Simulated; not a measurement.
**Run report: Si₁₂O₂₃ (charge +2), field-gradient calculation (part 2 of 2)**

Continued. System: Si₁₂O₂₃ (defect cell, 35 atoms in the cell, total charge +2). Method: DFT, PBE, plane waves, PAW, no spin polarisation; cutoff 930 eV, 1×1×1 k-mesh, Fermi–Dirac smearing of 0.01 eV. The structure derives from a Materials Project entry. The settings are looser than a standard set-up, so the numbers are not reference values.

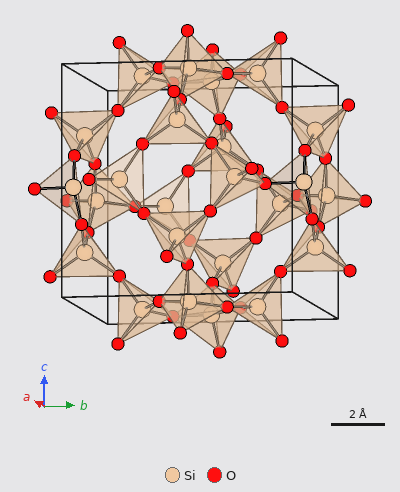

**Figure 1.** The structure (polyhedral view of the cell of the calculation, seen at an oblique angle; polyhedra are completed across the faces of the cell).

### Output, continued
```
--- Forces (eV/Å), atoms counted from 1 ---
  atom   1  Si     0.82024831    -1.16844390     0.24814611
  atom   2  Si    -0.01023088    -0.09784910     0.07794315
  atom   3  Si     1.49010480     1.35552659    -0.36652220
  atom   4  Si     0.17051968     0.01859437     0.12105618
  atom   5  Si    -0.72111766     0.12308532    -1.07487713
  atom   6  Si    -0.39182627     1.14715167     0.82433077
  atom   7  Si     0.09784910     0.01023088     0.07794315
  atom   8  Si     1.16844390    -0.82024831     0.24814611
  atom   9  Si    -0.01859437    -0.17051968     0.12105618
  atom  10  Si    -1.35552659    -1.49010480    -0.36652220
  atom  11  Si    -0.12308532     0.72111766    -1.07487713
  atom  12  Si    -1.14715167     0.39182627     0.82433077
  atom  13  O     -0.18122494     0.18122494     0.06669148
  atom  14  O     -0.03385481    -0.00556829     0.35930260
  atom  15  O     -0.15683012     0.05544391     0.03246661
  atom  16  O      0.00556829     0.03385481     0.35930260
  atom  17  O     -0.05544391     0.15683012     0.03246661
  atom  18  O     -0.05789885     0.05789885    -0.04727505
  atom  19  O      0.12636450    -0.12636450     0.05437130
  atom  20  O      0.16073787    -0.03406912     0.39452611
  atom  21  O     -0.41549677    -1.65767900    -0.57366925
  atom  22  O      0.03406912    -0.16073787     0.39452611
  atom  23  O      1.65767900     0.41549677    -0.57366925
  atom  24  O     -1.33195518     0.50035718    -0.13061977
  atom  25  O      0.08644944     0.18339223    -0.12381268
  atom  26  O      0.17231130     0.03007221    -0.39885248
  atom  27  O     -0.04209230     0.25793921     0.03508154
  atom  28  O      0.14336256     0.02019441    -0.43009088
  atom  29  O      1.57266410     0.67208444     0.96868936
  atom  30  O     -0.18339223    -0.08644944    -0.12381268
  atom  31  O     -0.50035718     1.33195518    -0.13061977
  atom  32  O     -0.67208444    -1.57266410     0.96868936
  atom  33  O     -0.02019441    -0.14336256    -0.43009088
  atom  34  O     -0.25793921     0.04209230     0.03508154
  atom  35  O     -0.03007221    -0.17231130    -0.39885248
  max |Σ_I F_I| component: 1.61e-5 eV/Å
--- Stress (GPa, compression-positive) ---
        2.829043      -0.948808      -0.010694
       -0.948808       2.829043       0.010694
       -0.010694       0.010694       3.039683
  P = ⅓ Tr σ = 2.8993 GPa (28.993 kbar)
--- PAW observables at the nuclei: V_zz in 10²¹ V/m², potentials from the cell's mean, atoms counted from 1 ---
  atom   1  Si V_zz =    -0.942024   η = 0.8457   by run symmetry: allowed
            electrostatic potential = -1350.373665 V   contact ρ = 12859.300053 e/Å³
  atom   2  Si V_zz =    -0.783549   η = 0.0510   by run symmetry: allowed
            electrostatic potential = -1350.801656 V   contact ρ = 12859.212447 e/Å³
  atom   3  Si V_zz =    +5.127425   η = 0.1847   by run symmetry: allowed
            electrostatic potential = -1349.034776 V   contact ρ = 12862.190895 e/Å³
  atom   4  Si V_zz =    -0.757792   η = 0.0157   by run symmetry: allowed
            electrostatic potential = -1350.680087 V   contact ρ = 12859.243368 e/Å³
  atom   5  Si V_zz =    +1.001190   η = 0.8731   by run symmetry: allowed
            electrostatic potential = -1350.476540 V   contact ρ = 12859.294760 e/Å³
  atom   6  Si V_zz =    -0.933103   η = 0.8797   by run symmetry: allowed
            electrostatic potential = -1350.457316 V   contact ρ = 12859.300169 e/Å³
  atom   7  Si V_zz =    -0.783549   η = 0.0510   by run symmetry: allowed
            electrostatic potential = -1350.801656 V   contact ρ = 12859.212447 e/Å³
  atom   8  Si V_zz =    -0.942024   η = 0.8457   by run symmetry: allowed
            electrostatic potential = -1350.373665 V   contact ρ = 12859.300053 e/Å³
  atom   9  Si V_zz =    -0.757792   η = 0.0157   by run symmetry: allowed
            electrostatic potential = -1350.680087 V   contact ρ = 12859.243368 e/Å³
  atom  10  Si V_zz =    +5.127425   η = 0.1847   by run symmetry: allowed
            electrostatic potential = -1349.034776 V   contact ρ = 12862.190895 e/Å³
  atom  11  Si V_zz =    +1.001190   η = 0.8731   by run symmetry: allowed
            electrostatic potential = -1350.476540 V   contact ρ = 12859.294760 e/Å³
  atom  12  Si V_zz =    -0.933103   η = 0.8797   by run symmetry: allowed
            electrostatic potential = -1350.457316 V   contact ρ = 12859.300169 e/Å³
  atom  13  O  V_zz =    +8.537542   η = 0.2450   by run symmetry: allowed   C_q = -5.2807 MHz
            electrostatic potential = -614.967170 V   contact ρ = 2155.846270 e/Å³
  atom  14  O  V_zz =    +9.475620   η = 0.2105   by run symmetry: allowed   C_q = -5.8609 MHz
            electrostatic potential = -615.253806 V   contact ρ = 2155.427601 e/Å³
  atom  15  O  V_zz =    +9.790316   η = 0.0542   by run symmetry: allowed   C_q = -6.0555 MHz
            electrostatic potential = -615.105374 V   contact ρ = 2155.383410 e/Å³
  atom  16  O  V_zz =    +9.475620   η = 0.2105   by run symmetry: allowed   C_q = -5.8609 MHz
            electrostatic potential = -615.253806 V   contact ρ = 2155.427601 e/Å³
  atom  17  O  V_zz =    +9.790316   η = 0.0542   by run symmetry: allowed   C_q = -6.0555 MHz
            electrostatic potential = -615.105374 V   contact ρ = 2155.383410 e/Å³
  atom  18  O  V_zz =    +9.285642   η = 0.1353   by run symmetry: allowed   C_q = -5.7434 MHz
            electrostatic potential = -614.951564 V   contact ρ = 2155.575254 e/Å³
  atom  19  O  V_zz =    +9.198942   η = 0.1490   by run symmetry: allowed   C_q = -5.6897 MHz
            electrostatic potential = -615.293047 V   contact ρ = 2155.530889 e/Å³
  atom  20  O  V_zz =    +9.531050   η = 0.1210   by run symmetry: allowed   C_q = -5.8952 MHz
            electrostatic potential = -615.156389 V   contact ρ = 2155.449152 e/Å³
  atom  21  O  V_zz =   +10.443965   η = 0.3485   by run symmetry: allowed   C_q = -6.4598 MHz
            electrostatic potential = -614.145608 V   contact ρ = 2156.197233 e/Å³
  atom  22  O  V_zz =    +9.531050   η = 0.1210   by run symmetry: allowed   C_q = -5.8952 MHz
            electrostatic potential = -615.156389 V   contact ρ = 2155.449152 e/Å³
  atom  23  O  V_zz =   +10.443965   η = 0.3485   by run symmetry: allowed   C_q = -6.4598 MHz
            electrostatic potential = -614.145608 V   contact ρ = 2156.197233 e/Å³
  atom  24  O  V_zz =    +9.866262   η = 0.6127   by run symmetry: allowed   C_q = -6.1025 MHz
            electrostatic potential = -614.025226 V   contact ρ = 2156.535331 e/Å³
  atom  25  O  V_zz =    +8.904342   η = 0.2222   by run symmetry: allowed   C_q = -5.5075 MHz
            electrostatic potential = -615.147551 V   contact ρ = 2155.667427 e/Å³
  atom  26  O  V_zz =    +9.344001   η = 0.1434   by run symmetry: allowed   C_q = -5.7795 MHz
            electrostatic potential = -615.172870 V   contact ρ = 2155.471246 e/Å³
  atom  27  O  V_zz =    +9.156455   η = 0.3328   by run symmetry: allowed   C_q = -5.6635 MHz
            electrostatic potential = -614.921891 V   contact ρ = 2155.689708 e/Å³
  atom  28  O  V_zz =    +9.033311   η = 0.3641   by run symmetry: allowed   C_q = -5.5873 MHz
            electrostatic potential = -615.009349 V   contact ρ = 2155.675956 e/Å³
  atom  29  O  V_zz =   +11.137699   η = 0.1743   by run symmetry: allowed   C_q = -6.8889 MHz
            electrostatic potential = -614.320935 V   contact ρ = 2155.714763 e/Å³
  atom  30  O  V_zz =    +8.904342   η = 0.2222   by run symmetry: allowed   C_q = -5.5075 MHz
            electrostatic potential = -615.147551 V   contact ρ = 2155.667427 e/Å³
  atom  31  O  V_zz =    +9.866262   η = 0.6127   by run symmetry: allowed   C_q = -6.1025 MHz
            electrostatic potential = -614.025226 V   contact ρ = 2156.535331 e/Å³
  atom  32  O  V_zz =   +11.137699   η = 0.1743   by run symmetry: allowed   C_q = -6.8889 MHz
            electrostatic potential = -614.320935 V   contact ρ = 2155.714763 e/Å³
  atom  33  O  V_zz =    +9.033311   η = 0.3641   by run symmetry: allowed   C_q = -5.5873 MHz
            electrostatic potential = -615.009349 V   contact ρ = 2155.675956 e/Å³
  atom  34  O  V_zz =    +9.156455   η = 0.3328   by run symmetry: allowed   C_q = -5.6635 MHz
            electrostatic potential = -614.921891 V   contact ρ = 2155.689708 e/Å³
  atom  35  O  V_zz =    +9.344001   η = 0.1434   by run symmetry: allowed   C_q = -5.7795 MHz
            electrostatic potential = -615.172870 V   contact ρ = 2155.471246 e/Å³
--- Band table (eV) ---
  k-point 0: bands = ["-20.9303", "-20.6628", "-20.3478", "-20.3452", "-20.0710", "-20.0292", "-19.9668", "-19.6606", "-19.6603", "-19.5601", "-19.4788", "-19.1184", "-19.0572", "-19.0345", "-18.9558", "-18.7021", "-18.6277", "-18.6218", "-18.5771", "-18.5427", "-18.5106", "-18.4829", "-18.4386", "-11.1803", "-10.3243", "-9.8903", "-9.6650", "-9.2385", "-9.1211", "-8.9489", "-8.8643", "-8.8281", "-7.6941", "-7.6229", "-7.2822", "-7.2507", "-7.1882", "-7.0671", "-6.9109", "-6.7816", "-6.7659", "-6.7366", "-6.5985", "-6.5645", "-6.5627", "-6.0582", "-5.5381", "-4.8693", "-4.8010", "-4.5543", "-4.4815", "-4.3341", "-4.2828", "-4.2071", "-4.1852", "-4.0343", "-3.9131", "-3.8866", "-3.7186", "-3.6684", "-3.5900", "-3.5024", "-3.3930", "-3.3560", "-3.3368", "-3.2968", "-3.2731", "-3.2415", "-3.2090", "-3.1930", "-3.1322", "-3.1160", "-3.0163", "-2.9550", "-2.7711", "-2.7658", "-2.7454", "-2.6091", "-2.4956", "-2.4403", "-2.4291", "-2.2845", "-2.2379", "-2.1857", "-2.0721", "-1.9923", "-1.7876", "-1.7817", "-1.3982", "-1.3538", "-1.3487", "-1.3174", "-1.2750", "2.6906", "4.8423", "5.2731", "5.3354", "6.5688", "6.7629", "7.0527", "7.1635", "7.3256", "7.3432", "7.4704", "7.5111", "7.6727", "7.8418", "7.8911", "8.2061", "8.2391", "8.2816", "8.3235", "8.3703", "8.4259", "8.7847", "8.8436", "8.9074", "9.0787", "9.2003", "9.4020", "9.4181", "9.4355", "9.4581", "9.4881", "9.5288", "9.5495", "9.6933"]
--- Löwdin populations: 35 sites ---
  site symbol       q [e]
     0     Si      2.0840
     1     Si      2.0876
     2     Si      2.3478
     3     Si      2.0811
     4     Si      2.0842
     5     Si      2.0839
     6     Si      2.0876
     7     Si      2.0840
     8     Si      2.0811
     9     Si      2.3478
    10     Si      2.0842
    11     Si      2.0839
    12      O      6.7720
    13      O      6.8051
    14      O      6.8111
    15      O      6.8051
    16      O      6.8111
    17      O      6.8012
    18      O      6.8005
    19      O      6.7996
    20      O      6.7603
    21      O      6.7996
    22      O      6.7603
    23      O      6.7457
    24      O      6.7871
    25      O      6.8031
    26      O      6.7897
    27      O      6.7865
    28      O      6.7791
    29      O      6.7871
    30      O      6.7457
    31      O      6.7791
    32      O      6.7865
    33      O      6.7897
    34      O      6.8031
  spilling = 0.012796 (of n_electrons = 184.000000)
```

### File populations.tsv
```
# site	symbol	l	j	q
# orbitals = lowdin
# n_electrons = 184.000000
# spilling = 0.012796
0	Si	0_3S	-	0.604971
0	Si	1_3P	-	1.479073
1	Si	0_3S	-	0.604410
1	Si	1_3P	-	1.483219
2	Si	0_3S	-	0.761139
2	Si	1_3P	-	1.586638
3	Si	0_3S	-	0.603428
3	Si	1_3P	-	1.477664
4	Si	0_3S	-	0.605402
4	Si	1_3P	-	1.478784
5	Si	0_3S	-	0.604909
5	Si	1_3P	-	1.478956
6	Si	0_3S	-	0.604410
6	Si	1_3P	-	1.483219
7	Si	0_3S	-	0.604971
7	Si	1_3P	-	1.479073
8	Si	0_3S	-	0.603428
8	Si	1_3P	-	1.477664
9	Si	0_3S	-	0.761139
9	Si	1_3P	-	1.586638
10	Si	0_3S	-	0.605402
10	Si	1_3P	-	1.478784
11	Si	0_3S	-	0.604909
11	Si	1_3P	-	1.478956
12	O	0_2S	-	1.601015
12	O	1_2P	-	5.170964
13	O	0_2S	-	1.596263
13	O	1_2P	-	5.208864
14	O	0_2S	-	1.595809
14	O	1_2P	-	5.215337
15	O	0_2S	-	1.596263
15	O	1_2P	-	5.208864
16	O	0_2S	-	1.595809
16	O	1_2P	-	5.215337
17	O	0_2S	-	1.598106
17	O	1_2P	-	5.203056
18	O	0_2S	-	1.598025
18	O	1_2P	-	5.202461
19	O	0_2S	-	1.596214
19	O	1_2P	-	5.203374
20	O	0_2S	-	1.603429
20	O	1_2P	-	5.156856
21	O	0_2S	-	1.596214
21	O	1_2P	-	5.203374
22	O	0_2S	-	1.603429
22	O	1_2P	-	5.156856
23	O	0_2S	-	1.608233
23	O	1_2P	-	5.137440
24	O	0_2S	-	1.599197
24	O	1_2P	-	5.187868
25	O	0_2S	-	1.596889
25	O	1_2P	-	5.206186
26	O	0_2S	-	1.599398
26	O	1_2P	-	5.190325
27	O	0_2S	-	1.599033
27	O	1_2P	-	5.187507
28	O	0_2S	-	1.596371
28	O	1_2P	-	5.182763
29	O	0_2S	-	1.599197
29	O	1_2P	-	5.187868
30	O	0_2S	-	1.608233
30	O	1_2P	-	5.137440
31	O	0_2S	-	1.596371
31	O	1_2P	-	5.182763
32	O	0_2S	-	1.599033
32	O	1_2P	-	5.187507
33	O	0_2S	-	1.599398
33	O	1_2P	-	5.190325
34	O	0_2S	-	1.596889
34	O	1_2P	-	5.206186
```

### Summary

| quantity | value |
| --- | --- |
| outcome | converged |
| electrons treated | 184 |
| free energy | −20715.1103 eV |
| Fermi energy | −1.296 eV |
| pressure | 2.90 GPa |
| field gradient V_zz (10²¹ V/m²) | Si −0.94, Si −0.78, Si 5.13, Si −0.76, Si 1.00, Si −0.93, Si −0.78, Si −0.94 (the first 8 of 35 sites) |
| largest force (length of the vector) | 2.047 eV/Å |
| wall time | 91 s |
| peak memory | 1.7 GiB |

### Notes

Settings noted for this run: hamiltonian.pseudopotentials = {"kind": "paw", "source": "dft"}, kpoints.mp_grid.grid = [1, 1, 1]. These settings are looser than, or depart from, a standard set-up, so the numbers are not reference values for this system.

Hardware used: one thread of Arm Neoverse V1. The host was shared with other jobs. The program was a development build.
